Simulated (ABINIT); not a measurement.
**Dielectric calculation, with input and output: BaTiO₃ (part 3 of 3)**

Continued. System: BaTiO₃ (Pm-3m, 5 atoms in the cell). Method: Kohn-Sham DFT of a periodic cell, PBE, JTH PAW PBE v2.0, no spin polarisation (ABINIT 10.8.3); cutoff 517.02 eV, 6×6×6 k-mesh, fixed occupations. The structure derives from an entry of the Crystallography Open Database.

Geometry of the input (Å; fractional positions):
```
4.0060  0.0000  0.0000
0.0000  4.0060  0.0000
0.0000  0.0000  4.0060
Ba 0.5000  0.5000  0.5000
Ti 0.0000  0.0000  0.0000
O  0.0000  0.0000  0.5000
O  0.0000  0.5000  0.0000
O  0.5000  0.0000  0.0000
```

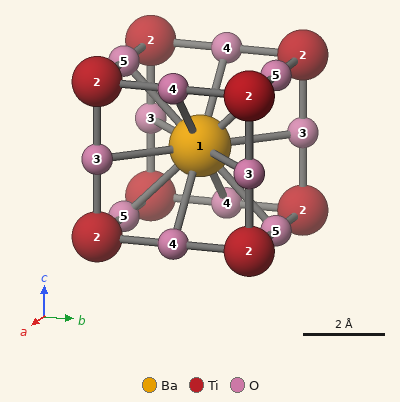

*The structure as given in the input (ball-and-stick view of the cell of the calculation, seen slightly off an axis; atoms are numbered from 1 in the order of the input). An atom can appear more than once, as a periodic image.*

## The program's output, continued
```
--------------------------------------------------------------------------------

--------------------------------------------------------------------------------

 Initialisation of the first-order wave-functions :
  ireadwf=   0

--- !BeginCycle
iteration_state: {dtset: 2, }
solver: {iscf: -3, nstep: 80, nline: 4, wfoptalg: 10, }
tolerances: {tolwfr: 1.00E-18, }
...

     iter   2DEtotal(Ha)        deltaE(Ha) residm    vres2
-ETOT  1  -28.758579433357     -2.876E+01 2.293E-01 0.000E+00
 ETOT  2  -28.871349246038     -1.128E-01 7.449E-03 0.000E+00
 ETOT  3  -28.874151425917     -2.802E-03 2.132E-04 0.000E+00
 ETOT  4  -28.874268060322     -1.166E-04 2.636E-05 0.000E+00
 ETOT  5  -28.874274164625     -6.104E-06 9.495E-07 0.000E+00
 ETOT  6  -28.874274521208     -3.566E-07 1.321E-07 0.000E+00
 ETOT  7  -28.874274543578     -2.237E-08 5.184E-09 0.000E+00
 ETOT  8  -28.874274545045     -1.467E-09 7.577E-10 0.000E+00
 ETOT  9  -28.874274545145     -9.997E-11 3.085E-11 0.000E+00
 ETOT 10  -28.874274545152     -7.010E-12 4.692E-12 0.000E+00
 ETOT 11  -28.874274545152     -5.365E-13 1.944E-13 0.000E+00
 ETOT 12  -28.874274545152     -1.421E-14 3.039E-14 0.000E+00
 ETOT 13  -28.874274545152      7.105E-15 1.269E-15 0.000E+00
 ETOT 14  -28.874274545152     -2.132E-14 2.019E-16 0.000E+00
 ETOT 15  -28.874274545152      1.066E-14 8.457E-18 0.000E+00
 ETOT 16  -28.874274545152      0.000E+00 1.361E-18 0.000E+00
 ETOT 17  -28.874274545152      0.000E+00 9.952E-19 0.000E+00

 At SCF step   17   max residual=  9.95E-19 < tolwfr=  1.00E-18 =>converged.
================================================================================

 ----iterations are completed or convergence reached----

 Mean square residual over all n,k,spin=   45.979E-20; max=  99.520E-20
 dfpt_looppert : ek2=    5.5109960495E+01
          f-sum rule ratio=    8.9843068275E-01
 Expectation of eigenvalue derivatives (hartree) for nkpt= 108  k points:
  (in case of degenerate eigenvalues, averaged derivative)
 kpt#   1, nband= 20, wtk=  0.00926, kpt=  0.0833  0.0833  0.0833 (reduced coord)
   0.00006   -0.00099   -0.00091   -0.00091    0.00636    0.00203    0.00215    0.00215
   0.00031    0.00031    0.03268   -0.07699   -0.02591   -0.02591   -0.08422   -0.08422
   0.01902   -0.12393   -0.04434   -0.04434
 prteigrs : prtvol=0 or 1, do not print more k-points.

 2DEtotal=   -0.2887427455E+02 Ha. Also 2DEtotal=   -0.785709037221E+03 eV
    (  non-var. 2DEtotal :   -2.8874274537E+01 Ha)
================================================================================

 ---- first-order wavefunction calculations are completed ----

 respfn : d/dk was computed, but no 2DTE, so no DDB output.

================================================================================
== DATASET  3 ==================================================================

--- !DatasetInfo
iteration_state: {dtset: 3, }
dimensions: {natom: 5, nkpt: 108, mband: 20, nsppol: 1, nspinor: 1, nspden: 1, mpw: 1737, }
cutoff_energies: {ecut:  19.0, pawecutdg:  38.0, }
electrons: {nelect:   4.00000000E+01, charge:   0.00000000E+00, occopt:   1.00000000E+00, tsmear:   1.00000000E-02, }
meta: {optdriver: 1, rfelfd: 3, }
...

 mkfilename : getwfk/=0, take file _WFK from output of DATASET   1.

 mkfilename : getddk/=0, take file _1WF from output of DATASET   2.

 Exchange-correlation functional for the present dataset will be:
  GGA: Perdew-Burke-Ernzerhof functional - ixc=11
  J.P.Perdew, K.Burke, M.Ernzerhof, PRL 77, 3865 (1996)

 Real(R)+Recip(G) space primitive vectors, cartesian coordinates (Bohr,Bohr^-1):
 R(1)=  7.5702429  0.0000000  0.0000000  G(1)=  0.1320962  0.0000000  0.0000000
 R(2)=  0.0000000  7.5702429  0.0000000  G(2)=  0.0000000  0.1320962  0.0000000
 R(3)=  0.0000000  0.0000000  7.5702429  G(3)=  0.0000000  0.0000000  0.1320962
 Unit cell volume ucvol=  4.3383984E+02 bohr^3
 Angles (23,13,12)=  9.00000000E+01  9.00000000E+01  9.00000000E+01 degrees
 setup1 : take into account q-point for computing boxcut.

 Coarse grid specifications (used for wave-functions):

 getcut: wavevector=  0.0000  0.0000  0.0000  ngfft=  30  30  30
         ecut(hartree)=     19.000   => boxcut(ratio)=   2.01962

 Fine grid specifications (used for densities):

 getcut: wavevector=  0.0000  0.0000  0.0000  ngfft=  45  45  45
         ecut(hartree)=     38.000   => boxcut(ratio)=   2.09453
--------------------------------------------------------------------------------

-open ddk wf file :runo_DS2_1WF16
-open ddk wf file :runo_DS2_1WF17
-open ddk wf file :runo_DS2_1WF18

 ==>  initialize data related to q vector <==

 The list of irreducible perturbations for this q vector is:
    1)    idir= 1    ipert=   7

================================================================================

 The perturbation idir=   2  ipert=   7 is
 symmetric of a previously calculated perturbation.
 So, its SCF calculation is not needed.

 The perturbation idir=   3  ipert=   7 is
 symmetric of a previously calculated perturbation.
 So, its SCF calculation is not needed.

--------------------------------------------------------------------------------
 Perturbation wavevector (in red.coord.)   0.000000  0.000000  0.000000
 Perturbation : homogeneous electric field along direction   1
 The set of symmetries contains only one element for this perturbation.
 symkpt : not enough symmetry to change the number of k points.

--------------------------------------------------------------------------------

--------------------------------------------------------------------------------

 Initialisation of the first-order wave-functions :
  ireadwf=   0

--- !BeginCycle
iteration_state: {dtset: 3, }
solver: {iscf: 7, nstep: 80, nline: 4, wfoptalg: 10, }
tolerances: {tolvrs: 1.00E-08, }
...

     iter   2DEtotal(Ha)        deltaE(Ha) residm    vres2
-ETOT  1  -130.83574785661     -1.308E+02 1.629E+00 7.890E+03
 ETOT  2  -134.62545874424     -3.790E+00 2.764E-01 6.109E+02
 ETOT  3  -134.78537035866     -1.599E-01 8.589E-03 2.377E+01
 ETOT  4  -134.79180393586     -6.434E-03 1.155E-03 3.103E+00
 ETOT  5  -134.79231452360     -5.106E-04 5.302E-05 1.639E-01
 ETOT  6  -134.79235319042     -3.867E-05 1.719E-05 7.283E-03
 ETOT  7  -134.79235582765     -2.637E-06 2.478E-07 9.115E-04
 ETOT  8  -134.79235599569     -1.680E-07 4.246E-08 1.054E-04
 ETOT  9  -134.79235603515     -3.946E-08 1.241E-09 1.328E-05
 ETOT 10  -134.79235604080     -5.653E-09 1.977E-10 2.186E-06
 ETOT 11  -134.79235604162     -8.196E-10 9.070E-12 4.291E-07
 ETOT 12  -134.79235604187     -2.521E-10 1.240E-12 2.040E-08
 ETOT 13  -134.79235604187      5.144E-12 1.019E-13 8.520E-10

 At SCF step   13       vres2   =  8.52E-10 < tolvrs=  1.00E-08 =>converged.
-open ddk wf file :runo_DS2_1WF16
-open ddk wf file :runo_DS2_1WF17
-open ddk wf file :runo_DS2_1WF18
================================================================================

 ----iterations are completed or convergence reached----

 Mean square residual over all n,k,spin=   17.156E-16; max=  10.194E-14

 2DEtotal=   -0.1347923560E+03 Ha. Also 2DEtotal=   -0.366788686326E+04 eV
    (  non-var. 2DEtotal :   -1.3479235640E+02 Ha)
================================================================================

 ---- first-order wavefunction calculations are completed ----

 ==> Compute Derivative Database <==
 The violation of the charge neutrality conditions
 by the effective charges is as follows :
    atom        electric field
 displacement     direction
       1               1        0.041001        0.000000
       1               2        0.000000        0.000000
       1               3        0.000000        0.000000
       2               1       -0.000000        0.000000
       2               2        0.041001        0.000000
       2               3        0.000000        0.000000
       3               1       -0.000000        0.000000
       3               2       -0.000000        0.000000
       3               3        0.041001        0.000000

 Effective charge tensors after
 imposition of the charge neutrality (if requested by user),
 and eventual restriction to some part :
   atom    displacement
         1         1    2.735306E+00    1.917444E-17   -4.016611E-17
         1         2   -3.453538E-17    2.735306E+00    4.413986E-18
         1         3   -2.526896E-17   -3.709525E-17    2.735306E+00
         2         1    7.363160E+00    7.184720E-17   -3.784954E-17
         2         2    1.699681E-19    7.363160E+00   -2.102079E-17
         2         3   -3.262370E-20   -8.123080E-18    7.363160E+00
         3         1   -2.128243E+00   -3.184178E-17    5.096877E-19
         3         2   -1.710894E-18   -2.128243E+00   -3.485638E-19
         3         3    1.632570E-17    2.437356E-18   -5.841980E+00
         4         1   -2.128243E+00   -5.123709E-17    2.812838E-17
         4         2    2.945274E-17   -5.841980E+00    1.642389E-17
         4         3    3.744576E-17   -1.364488E-17   -2.128243E+00
         5         1   -5.841980E+00   -7.942759E-18    4.937759E-17
         5         2    6.623568E-18   -2.128243E+00    5.314725E-19
         5         3   -2.846987E-17    5.642586E-17   -2.128243E+00
 Now, the imaginary part of the dynamical matrix is zeroed

  Dielectric tensor, in cartesian coordinates,
     j1       j2             matrix element
  dir pert dir pert     real part    imaginary part

   1    7   1    7         6.6676833816        -0.0000000000

   2    7   2    7         6.6676833816        -0.0000000000

   3    7   3    7         6.6676833816        -0.0000000000

  Effective charges, in cartesian coordinates,
  (from electric field response)
   if specified in the inputs, charge neutrality has been imposed
     j1       j2             matrix element
  dir pert dir pert     real part    imaginary part

   1    1   1    7         2.7353059920         0.0000000000
   1    2   1    7         7.3631602402         0.0000000000
   1    3   1    7        -2.1282431565         0.0000000000
   1    4   1    7        -2.1282431564         0.0000000000
   1    5   1    7        -5.8419799199         0.0000000000

   2    1   2    7         2.7353059920         0.0000000000
   2    2   2    7         7.3631602404         0.0000000000
   2    3   2    7        -2.1282431565         0.0000000000
   2    4   2    7        -5.8419799201         0.0000000000
   2    5   2    7        -2.1282431564         0.0000000000

   3    1   3    7         2.7353059920         0.0000000000
   3    2   3    7         7.3631602405         0.0000000000
   3    3   3    7        -5.8419799202         0.0000000000
   3    4   3    7        -2.1282431566         0.0000000000
   3    5   3    7        -2.1282431563         0.0000000000

  Warning: The rigid-atom proper piezoelectric tensor
  from  electric field response requires nsym=1

== END DATASET(S) ==============================================================
================================================================================

 -outvars: echo values of variables after computation  --------
            acell      1.0000000000E+00  1.0000000000E+00  1.0000000000E+00 Bohr
           etotal1    -1.3325841560E+02
           etotal2    -2.8874274545E+01
           etotal3    -1.3479235604E+02
            fcart1    -0.0000000000E+00 -0.0000000000E+00 -0.0000000000E+00
                      -0.0000000000E+00 -0.0000000000E+00 -0.0000000000E+00
                      -0.0000000000E+00 -0.0000000000E+00 -0.0000000000E+00
                      -0.0000000000E+00 -0.0000000000E+00 -0.0000000000E+00
                      -0.0000000000E+00 -0.0000000000E+00 -0.0000000000E+00
            fcart3     0.0000000000E+00  0.0000000000E+00  0.0000000000E+00
                       0.0000000000E+00  0.0000000000E+00  0.0000000000E+00
                       0.0000000000E+00  0.0000000000E+00  0.0000000000E+00
                       0.0000000000E+00  0.0000000000E+00  0.0000000000E+00
                       0.0000000000E+00  0.0000000000E+00  0.0000000000E+00
            rprim      7.5702428553E+00  0.0000000000E+00  0.0000000000E+00
                       0.0000000000E+00  7.5702428553E+00  0.0000000000E+00
                       0.0000000000E+00  0.0000000000E+00  7.5702428553E+00
           strten1    -8.0918632813E-05 -8.0918632813E-05 -8.0918632813E-05
                       0.0000000000E+00  0.0000000000E+00  0.0000000000E+00
           strten3     0.0000000000E+00  0.0000000000E+00  0.0000000000E+00
                       0.0000000000E+00  0.0000000000E+00  0.0000000000E+00
           xangst      2.0029999987E+00  2.0029999987E+00  2.0029999987E+00
                       0.0000000000E+00  0.0000000000E+00  0.0000000000E+00
                       0.0000000000E+00  0.0000000000E+00  2.0029999987E+00
                       0.0000000000E+00  2.0029999987E+00  0.0000000000E+00
                       2.0029999987E+00  0.0000000000E+00  0.0000000000E+00
             xred      5.0000000000E-01  5.0000000000E-01  5.0000000000E-01
                       0.0000000000E+00  0.0000000000E+00  0.0000000000E+00
                       0.0000000000E+00  0.0000000000E+00  5.0000000000E-01
                       0.0000000000E+00  5.0000000000E-01  0.0000000000E+00
                       5.0000000000E-01  0.0000000000E+00  0.0000000000E+00
 Calculation completed.
```

## File anaddb.abo
```
.Version 10.8.3 of ANADDB
================================================================================

 -outvars_anaddb: echo values of input variables ----------------------

 Flags :
     dieflag         2
 Miscellaneous information :
         asr         2

================================================================================

 read the DDB information and perform some checks

  ==== Info on the Cryst% object ====
 Real(R)+Recip(G) space primitive vectors, cartesian coordinates (Bohr,Bohr^-1):
 R(1)=  7.5702429  0.0000000  0.0000000  G(1)=  0.1320962  0.0000000  0.0000000
 R(2)=  0.0000000  7.5702429  0.0000000  G(2)=  0.0000000  0.1320962  0.0000000
 R(3)=  0.0000000  0.0000000  7.5702429  G(3)=  0.0000000  0.0000000  0.1320962
 Unit cell volume ucvol=  4.3383984E+02 bohr^3
 Angles (23,13,12)=  9.00000000E+01  9.00000000E+01  9.00000000E+01 degrees
 Time-reversal symmetry is present
 Reduced atomic positions [iatom, xred, symbol]:
    1)    0.5000000  0.5000000  0.5000000  Ba
    2)    0.0000000  0.0000000  0.0000000  Ti
    3)    0.0000000  0.0000000  0.5000000   O
    4)    0.0000000  0.5000000  0.0000000   O
    5)    0.5000000  0.0000000  0.0000000   O

 DDB file with 3 blocks has been read.

================================================================================

 Dielectric Tensor and Effective Charges

 anaddb : Zero the imaginary part of the Dynamical Matrix at Gamma,
   and impose the ASR on the effective charges

 The violation of the charge neutrality conditions
 by the effective charges is as follows :
    atom        electric field
 displacement     direction
       1               1        0.041001        0.000000
       1               2        0.000000        0.000000
       1               3        0.000000        0.000000
       2               1        0.000000        0.000000
       2               2        0.041001        0.000000
       2               3        0.000000        0.000000
       3               1        0.000000        0.000000
       3               2        0.000000        0.000000
       3               3        0.041001        0.000000

 Effective charge tensors after
 imposition of the charge neutrality (if requested by user),
 and eventual restriction to some part :
   atom    displacement
         1         1    2.735306E+00   -9.808681E-35   -1.512172E-34
         1         2    1.634780E-34    2.735306E+00   -1.634780E-34
         1         3    1.634780E-34    9.808680E-35    2.735306E+00
         2         1    7.363160E+00   -4.250428E-34   -2.329562E-34
         2         2   -4.904340E-34    7.363160E+00   -1.634780E-34
         2         3   -4.904340E-34   -2.288692E-34    7.363160E+00
         3         1   -2.128243E+00    6.539120E-35    1.757389E-34
         3         2   -2.436012E-42   -2.128243E+00    1.634780E-34
         3         3    1.634780E-34    9.808680E-35   -5.841980E+00
         4         1   -2.128243E+00    2.288692E-34    1.226085E-35
         4         2    1.634780E-34   -5.841980E+00    1.634780E-34
         4         3   -2.436012E-42    9.808680E-35   -2.128243E+00
         5         1   -5.841980E+00    2.288692E-34    1.961736E-34
         5         2    1.634780E-34   -2.128243E+00   -2.436012E-42
         5         3    1.634780E-34   -6.539121E-35   -2.128243E+00
 Now, the imaginary part of the dynamical matrix is zeroed

================================================================================

 anaddb : the run completed successfully.
```

A run of the ABINIT calculation behind this (5 atoms in its input) took 34 min of wall time on one thread of Intel Xeon at 2.5 GHz (Skylake/Cascade Lake). The host was shared with other jobs.
